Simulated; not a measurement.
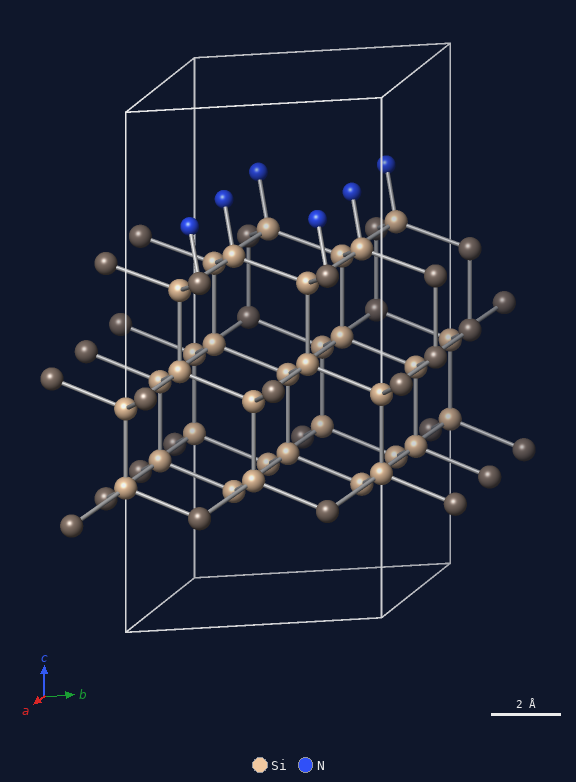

**Figure 1.** The starting structure (ball-and-stick view of the 2 × 2 repeat of the cell, with the vacuum cut short, seen slightly off an axis; neighbours outside the cell are drawn fainter). An atom can appear more than once, as a periodic image.

Run report: Si$_{6}$N, geometry relaxation (part 1 of 3)

- system: Si$_{6}$N (slab, 7 atoms in the cell)
- method: DFT PBEsol, scalar-relativistic, plane waves, PAW, spin-polarised

The structure derives from an entry of the Crystallography Open Database. The input holds or restrains some coordinates. It belongs to a series of runs on one base structure; here: N put at a bridge Si-Si site.

**Input file**
```yaml
crystal:
  lattice:
    - [3.8417168278, 0.0, 0.0]
    - [-1.9208584139, 3.327024367, 0.0]
    - [0.0, 0.0, 26.0576844733]
  atoms:
    - { symbol: Si, position: [0.3333333333, 0.6666666667, 0.3261993601] }
    - { symbol: Si, position: [0.0, 0.0, 0.3562936366] }
    - { symbol: Si, position: [0.0, 0.0, 0.4465764664] }
    - { symbol: Si, position: [0.6666666667, 0.3333333333, 0.4759187077] }
    - { symbol: Si, position: [0.6666666667, 0.3333333333, 0.5684832977] }
    - { symbol: Si, position: [0.3333333333, 0.6666666667, 0.5943515468] }
    - { symbol: "N", position: [0.0, 0.5, 0.6503810839], spin: 3.0 }
basis:
  ecutwfc: 420
kpoints:
  mp_grid: { grid: [9, 9, 1] }
hamiltonian:
  xc: pbesol
scf:
  occupations: { method: gaussian, width: 0.05 }
output:
  forces: true
  eigenvalues: true
  populations: true
  write_density: true
  write_potential: true
  elf: true
  volumetric_format: npy
magnetization:
  spin_polarized: true
relax:
  adjacent_minimum: "off"
  f_tol: 0.03
  max_steps: 70
  constraints: [{ sites: [0, 1, 2] }]
efield:
  axis: 3
  dipole_correction: true
  ramp_width: 0.04
```

Hardware: 1 thread of Intel Xeon @ 2.70GHz, 189 GiB of memory available, shared host.

Launched with:
```bash
dft run input.yaml --threads 1 --pin off --max-ram 2560MiB --backend cpu --events-out ev --progress --plain --runs-dir out
```

**The program's output**
```
Engine: dft, x86_64-unknown-linux-gnu
Pseudopotentials: kind: paw
Pseudopotential: Si, paw, valence charge 4, recommended cutoff 420 eV (normal), Si.paw
Pseudopotential: N, paw, valence charge 5, recommended cutoff 420 eV (normal), N.paw
Functional definition: PBEsol
  exchange = pbesol_x
  correlation = pbesol_c
Crystal: 7 atoms, lattice volume = 333.056 Å³
Basis set: ecut = 420 eV, 6519 PW (Γ), exchange–correlation on 54×54×360 points (8 copies of the dense FFT grid, shifted against one another)
Bands: 23, of which v1, the nominal top of the filled ones, is band 15 counted from 1 (14 counted from 0)
Symmetry: 2 space group operations
k-points: 25 of 81 (time reversal used)
Non-local potential: Si, projectors of the file, l = 0: 2, l = 1: 2, l = 2: 2
Non-local potential: N, projectors of the file, l = 0: 2, l = 1: 2, l = 2: 1
PAW form: soft (Blöchl's): semilocal exchange-correlation on the pseudo side does not see the compensation charge
PAW frozen core: Si, regenerated for the run's functional, and the local potential with it (the file was generated under x = pbe(κ = 0.804, μ = 0.2195149727645171), c = pbe(β = 0.06672455060314922))
PAW frozen core: N, regenerated for the run's functional, and the local potential with it (the file was generated under x = pbe(κ = 0.804, μ = 0.2195149727645171), c = pbe(β = 0.06672455060314922))
PAW one-centre angular grid: Si, 110 points (default); XC on 64 Gauss nodes
PAW one-centre angular grid: N, 110 points (default); XC on 64 Gauss nodes
Initial density: superposition of atomic densities (neutral atoms: chi_scale 0, normalization atom)
Starting moments: Σ|m| = 3 μB on 1 of 7 sites
Initial wavefunctions: pseudopotential atomic-orbital guess
Functional: x = pbesol(κ = 0.804, μ = 0.12345679012345678), c = pbesol(β = 0.046)
SCF iter   1: F=—  HF=-4102.683430 eV  |F-HF|=—  |Δ(HF+E_count)|=         —  Δρ=3.76e-2 (↑1.77e-2 ↓3.76e-2)  dr2=1.99e1  dr2_m=1.51e0  M=1.033 μB ∫|m|=1.689 μB  β_m=0.30  ethr=3.10e-3  p=-0.000 e·Å  D=-2.15e-8 V/Å  ΔV_dip=0.00 eV  dr2_dipole=9.16e0  V_vac-E_F(+/−)=6.50/6.50 eV  ⟨swp⟩=10.5  Hψ=8554  notcnv=0
efield: sawtooth ramp at fractional position 0.9683 (placed from the atoms, in the widest stretch of the axis that holds none; the zero of the levels goes with the place), width 0.0400; the density the first Hamiltonian is built on has a dipole p = -0.000 e·Å; the dipole correction subtracts the counter field D = -2.15e-8 V/Å, which shifts the + side's vacuum level by +0.00 eV against the − side's; the planar-averaged density in the ramp window peaks in size at 4.9e-8 e/Å³
preconditioner: auto → LDOS  [metal: Δε(μ)=0.019 eV  Ē_g=8.087 eV  σ=0.050 eV  W_gap=0.22  n_scr=14 (ndim 8)  ℏωp=10.8 eV  f_vac=0.531  D(μ)=3.30/eV (n_scr^D=10)]
spin=Collinear: LDOS preconditioning applied to the charge; magnetization (m = ρ↑ − ρ↓) channel mixes plain (no charge-response kernel on spin).
SCF iter   2: F=—  HF=-4102.838609 eV  |F-HF|=—  |Δ(HF+E_count)|=   1.55e-1  Δρ=2.99e-2 (↑1.22e-2 ↓2.99e-2)  dr2=1.97e1  dr2_m=8.55e-1  M=1.001 μB ∫|m|=1.529 μB  β_m=0.30  ethr=3.10e-3  p=-0.024 e·Å  D=-1.32e-2 V/Å  ΔV_dip=0.34 eV  dr2_dipole=9.84e0  V_vac-E_F(+/−)=6.55/6.21 eV  ⟨swp⟩=2.5  Hψ=2037  notcnv=0  defer=23  κ⁻¹=1.0e0(r=1)
preconditioner: auto → none  [insulator: Δε(μ)=0.067 eV  Ē_g=7.993 eV  σ=0.050 eV  W_gap=0.66  n_scr=14 (ndim 8)  ℏωp=10.8 eV  f_vac=0.533  D(μ)=2.08/eV (n_scr^D=8)  ε∞_Penn≈2.8]
SCF iter   3: F=—  HF=-4211.629662 eV  |F-HF|=—  |Δ(HF+E_count)|=    1.09e2  Δρ=9.99e-2 (↑9.99e-2 ↓6.64e-2)  dr2=3.56e3  dr2_m=1.47e0  M=0.508 μB ∫|m|=0.855 μB  β_m=0.30  ethr=3.10e-3  p=-1.735 e·Å  D=-9.43e-1 V/Å  ΔV_dip=24.56 eV  dr2_dipole=2.56e3  V_vac-E_F(+/−)=20.97/-3.59 eV  ⟨swp⟩=20.0  Hψ=17093  notcnv=0  defer=161  κ⁻¹=4.4e-5(r=2)
SCF iter   4: F=—  HF=-4104.841585 eV  |F-HF|=—  |Δ(HF+E_count)|=    1.07e2  Δρ=3.44e-2 (↑3.44e-2 ↓1.62e-2)  dr2=6.34e1  dr2_m=3.48e-1  M=0.927 μB ∫|m|=1.138 μB  β_m=0.30  ethr=3.10e-3  p=-0.094 e·Å  D=-5.13e-2 V/Å  ΔV_dip=1.34 eV  dr2_dipole=2.15e1  V_vac-E_F(+/−)=8.87/7.52 eV  ⟨swp⟩=10.7  Hψ=9033  notcnv=0  defer=146  κ⁻¹=2.5e-5(r=3)
SCF iter   5: F=—  HF=-4102.510129 eV  |F-HF|=—  |Δ(HF+E_count)|=    2.33e0  Δρ=1.01e-2 (↑1.01e-2 ↓7.75e-3)  dr2=5.67e0  dr2_m=9.84e-2  M=1.164 μB ∫|m|=1.489 μB  β_m=1.00  ethr=3.10e-3  p=-0.082 e·Å  D=-4.48e-2 V/Å  ΔV_dip=1.17 eV  dr2_dipole=2.63e0  V_vac-E_F(+/−)=7.58/6.40 eV  ⟨swp⟩=6.7  Hψ=3676  notcnv=0  defer=131  κ⁻¹=1.5e-5(r=4)
SCF iter   6: F=—  HF=-4102.458956 eV  |F-HF|=—  |Δ(HF+E_count)|=   5.12e-2  Δρ=3.69e-3 (↑3.38e-3 ↓3.69e-3)  dr2=5.73e-1  dr2_m=6.72e-3  M=1.101 μB ∫|m|=1.630 μB  β_m=0.30  ethr=3.10e-3  p=-0.100 e·Å  D=-5.44e-2 V/Å  ΔV_dip=1.42 eV  dr2_dipole=2.08e-1  V_vac-E_F(+/−)=7.32/5.90 eV  ⟨swp⟩=2.7  Hψ=1864  notcnv=0  defer=124  κ⁻¹=1.4e-6(r=5)
SCF iter   7: F=—  HF=-4102.461598 eV  |F-HF|=—  |Δ(HF+E_count)|=   2.64e-3  Δρ=2.28e-3 (↑2.28e-3 ↓1.88e-3)  dr2=5.26e-2  dr2_m=8.67e-3  M=1.035 μB ∫|m|=1.656 μB  β_m=1.20  ethr=1.98e-3  p=-0.119 e·Å  D=-6.45e-2 V/Å  ΔV_dip=1.68 eV  dr2_dipole=2.85e-2  V_vac-E_F(+/−)=7.22/5.54 eV  ⟨swp⟩=2.3  Hψ=1199  notcnv=0  defer=119
Mixer restart at iter 7: flushing history
spin-set hold released at iteration 7 (site moments contracting): the magnetisation degrees of freedom join the quasi-Newton model from the next iteration; the mixer history was flushed
SCF iter   8: F=—  HF=-4102.833485 eV  |F-HF|=—  |Δ(HF+E_count)|=   3.72e-1  Δρ=1.05e-2 (↑1.05e-2 ↓6.66e-3)  dr2=1.55e1  dr2_m=3.40e-2  M=0.908 μB ∫|m|=1.426 μB  β_m=1.20  ethr=1.81e-4  p=-0.216 e·Å  D=-1.17e-1 V/Å  ΔV_dip=3.06 eV  dr2_dipole=8.17e0  V_vac-E_F(+/−)=7.77/4.72 eV  ⟨swp⟩=9.0  Hψ=3447  notcnv=0  defer=135  κ⁻¹=1.0e0(r=1)
density mixer auto → broyden: no gap read (density of states about μ 0.77 of a free-electron gas's, 14 screened modes)
SCF iter   9: F=—  HF=-4102.487987 eV  |F-HF|=—  |Δ(HF+E_count)|=   3.45e-1  Δρ=1.62e-3 (↑1.62e-3 ↓1.23e-3)  dr2=1.04e-1  dr2_m=1.92e-3  M=0.975 μB ∫|m|=1.796 μB  β_m=1.20  ethr=1.81e-4  p=-0.134 e·Å  D=-7.30e-2 V/Å  ΔV_dip=1.90 eV  dr2_dipole=4.81e-2  V_vac-E_F(+/−)=7.22/5.32 eV  ⟨swp⟩=7.8  Hψ=3124  notcnv=0  defer=141  κ⁻¹=5.8e-4(r=2)
SCF iter  10: F=—  HF=-4102.489368 eV  |F-HF|=—  |Δ(HF+E_count)|=   1.38e-3  Δρ=1.22e-3 (↑1.22e-3 ↓1.12e-3)  dr2=1.46e-2  dr2_m=2.44e-3  M=0.980 μB ∫|m|=1.873 μB  β_m=1.20  ethr=1.81e-4  p=-0.141 e·Å  D=-7.66e-2 V/Å  ΔV_dip=2.00 eV  dr2_dipole=5.80e-3  V_vac-E_F(+/−)=7.29/5.30 eV  ⟨swp⟩=3.0  Hψ=1430  notcnv=0  defer=120  κ⁻¹=7.3e-5(r=3)
SCF iter  11: F=—  HF=-4102.498580 eV  |F-HF|=—  |Δ(HF+E_count)|=   9.21e-3  Δρ=1.33e-3 (↑7.71e-4 ↓1.33e-3)  dr2=1.61e-2  dr2_m=1.83e-3  M=0.947 μB ∫|m|=2.024 μB  β_m=1.20  ethr=5.04e-5  p=-0.152 e·Å  D=-8.23e-2 V/Å  ΔV_dip=2.15 eV  dr2_dipole=3.97e-3  V_vac-E_F(+/−)=7.29/5.14 eV  ⟨swp⟩=2.9  Hψ=1988  notcnv=0  defer=117  κ⁻¹=2.0e-5(r=4)
SCF iter  12: F=—  HF=-4102.502800 eV  |F-HF|=—  |Δ(HF+E_count)|=   4.22e-3  Δρ=9.41e-4 (↑6.64e-4 ↓9.41e-4)  dr2=7.66e-3  dr2_m=7.31e-4  M=0.913 μB ∫|m|=2.113 μB  β_m=1.20  ethr=5.04e-5  p=-0.153 e·Å  D=-8.29e-2 V/Å  ΔV_dip=2.16 eV  dr2_dipole=1.22e-3  V_vac-E_F(+/−)=7.26/5.10 eV  ⟨swp⟩=1.7  Hψ=1244  notcnv=0  defer=116  κ⁻¹=1.1e-5(r=5)
SCF iter  13: F=—  HF=-4102.506591 eV  |F-HF|=—  |Δ(HF+E_count)|=   3.79e-3  Δρ=3.79e-4 (↑3.51e-4 ↓3.79e-4)  dr2=1.06e-3  dr2_m=4.64e-5  M=0.848 μB ∫|m|=2.210 μB  β_m=1.20  ethr=2.64e-5  p=-0.155 e·Å  D=-8.43e-2 V/Å  ΔV_dip=2.20 eV  dr2_dipole=8.14e-5  V_vac-E_F(+/−)=7.21/5.02 eV  ⟨swp⟩=3.1  Hψ=2021  notcnv=0  defer=118  κ⁻¹=7.0e-6(r=6)
SCF iter  14: F=—  HF=-4102.507582 eV  |F-HF|=—  |Δ(HF+E_count)|=   9.91e-4  Δρ=2.53e-4 (↑1.18e-4 ↓2.53e-4)  dr2=1.70e-3  dr2_m=3.14e-5  M=0.820 μB ∫|m|=2.218 μB  β_m=1.20  ethr=3.66e-6  p=-0.158 e·Å  D=-8.57e-2 V/Å  ΔV_dip=2.23 eV  dr2_dipole=6.24e-4  V_vac-E_F(+/−)=7.22/4.99 eV  ⟨swp⟩=2.3  Hψ=1948  notcnv=0  defer=116  κ⁻¹=2.6e-6(r=7)
SCF iter  15: F=—  HF=-4102.507771 eV  |F-HF|=—  |Δ(HF+E_count)|=   1.89e-4  Δρ=1.12e-4 (↑1.12e-4 ↓7.21e-5)  dr2=9.65e-5  dr2_m=1.59e-5  M=0.799 μB ∫|m|=2.244 μB  β_m=1.20  ethr=3.66e-6  p=-0.159 e·Å  D=-8.63e-2 V/Å  ΔV_dip=2.25 eV  dr2_dipole=3.14e-5  V_vac-E_F(+/−)=7.21/4.96 eV  ⟨swp⟩=2.6  Hψ=1668  notcnv=0  defer=116  κ⁻¹=6.1e-7(r=8)
SCF iter  16: F=—  HF=-4102.507851 eV  |F-HF|=—  |Δ(HF+E_count)|=   8.05e-5  Δρ=3.23e-5 (↑3.23e-5 ↓3.05e-5)  dr2=2.18e-5  dr2_m=1.58e-6  M=0.809 μB ∫|m|=2.231 μB  β_m=1.20  ethr=7.76e-8  p=-0.159 e·Å  D=-8.63e-2 V/Å  ΔV_dip=2.25 eV  dr2_dipole=5.34e-6  V_vac-E_F(+/−)=7.21/4.96 eV  ⟨swp⟩=27.4  Hψ=16987  notcnv=0  κ⁻¹=2.3e-7(r=8)
SCF iter  17: F=-4102.507867 eV  HF=-4102.507864 eV  |F-HF|=2.64e-6  |Δ(HF+E_count)|=   1.30e-5  Δρ=1.78e-5 (↑1.78e-5 ↓1.70e-5)  dr2=2.50e-6  dr2_m=6.19e-7  M=0.813 μB ∫|m|=2.230 μB  ethr=7.52e-8  p=-0.159 e·Å  D=-8.63e-2 V/Å  ΔV_dip=2.25 eV  dr2_dipole=3.73e-7  V_vac-E_F(+/−)=7.21/4.96 eV  ⟨swp⟩=15.2  Hψ=10645  notcnv=0
SCF 1 converged in 17 iterations: F = -4102.507867 eV  dr2 = 2.50e-6
  greatest PAW one-centre occupation: 0.844 electrons in one spin orbital (limit 2), on the N atom at site 6 (counted from 0), in its partial waves of l = 0
relax step   1: F+E_penalty+E_count = -4102.50786668 eV  Δ(F+E_penalty+E_count) = +0.000e0 eV  max|allowed force component| = 2.374e0 eV/Å  Δτ_max = 0.0000 Å  (17 SCF iters, dr2 threshold 2.25e-5 eV, accepted)
Initial density: handed on by an earlier stage of this run
Starting moments: Σ|m| = 3 μB on 1 of 7 sites; this step starts from the density that it was given
Initial wavefunctions: those handed on with the density
iter 1 solved again at ethr=1.12e-3 eV; its pass at ethr=3.10e-3 eV (dr2=3.25e-1 eV) is discarded
```

Timing: the PBEsol relaxation behind this (7 atoms in its input) needed 12 min of wall time on one thread of Intel Xeon at 2.7 GHz. The machine was shared, so the time is rough. The program was a development build.
